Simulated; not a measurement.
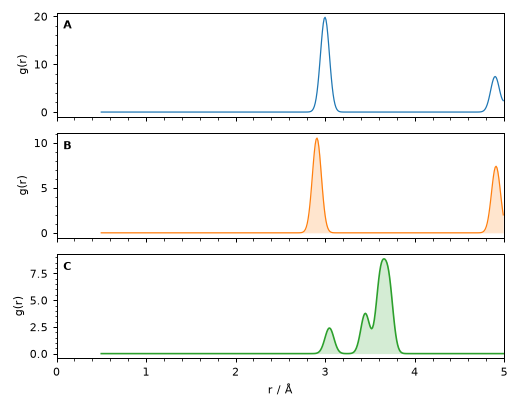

Partial pair correlation functions g(r) computed from the static structure of In2Ag, each distance broadened by a Gaussian of σ = 0.05 Å. Structure used: a calculation's input that goes back to an entry of the Crystallography Open Database (an earlier step may have relaxed or displaced it).

```cif
data_structure
_symmetry_space_group_name_H-M 'P 1'
_symmetry_Int_Tables_number 1
_cell_length_a 6.9465
_cell_length_b 6.9465
_cell_length_c 5.8178
_cell_angle_alpha 90.000
_cell_angle_beta 90.000
_cell_angle_gamma 90.000
_cell_volume 280.73
loop_
_atom_site_label
_atom_site_type_symbol
_atom_site_fract_x
_atom_site_fract_y
_atom_site_fract_z
_atom_site_occupancy
In1 In 0.65523 0.15523 0.00000 1
In2 In 0.34477 0.15523 0.50000 1
In3 In 0.84477 0.34477 0.50000 1
In4 In 0.15523 0.34477 0.00000 1
Ag1 Ag 0.00000 0.00000 0.75000 1
Ag2 Ag 0.00000 0.00000 0.25000 1
In5 In 0.15523 0.65523 0.50000 1
In6 In 0.84477 0.65523 0.00000 1
In7 In 0.34477 0.84477 0.00000 1
In8 In 0.65523 0.84477 0.50000 1
Ag3 Ag 0.50000 0.50000 0.25000 1
Ag4 Ag 0.50000 0.50000 0.75000 1
```

Question: The panels are unlabelled. Name the pair for each.

Answer: panel A is In–Ag (first distance 3.00 Å); panel B is Ag–Ag (first distance 2.91 Å); panel C is In–In (first distance 3.05 Å).

Question: Give the first two coordination shells of each pair (distances closer than 0.12 Å counted as one shell; neighbours averaged over all atoms of the first element).

Answer:
| pair | first shell (Å) | neighbours in it | second shell (Å) | neighbours in the second |
| --- | --- | --- | --- | --- |
| In–Ag | 3.00 | 4 Ag per In | 4.90 | 4 |
| Ag–Ag | 2.91 | 2 Ag per Ag | 4.91 | 4 |
| In–In | 3.05 | 1 In per In | 3.45 | 2 |

Run time: the PBE single point behind this (6 atoms in its input) needed 1.8 min of wall time on one thread (processor not recorded). The program was a development build.
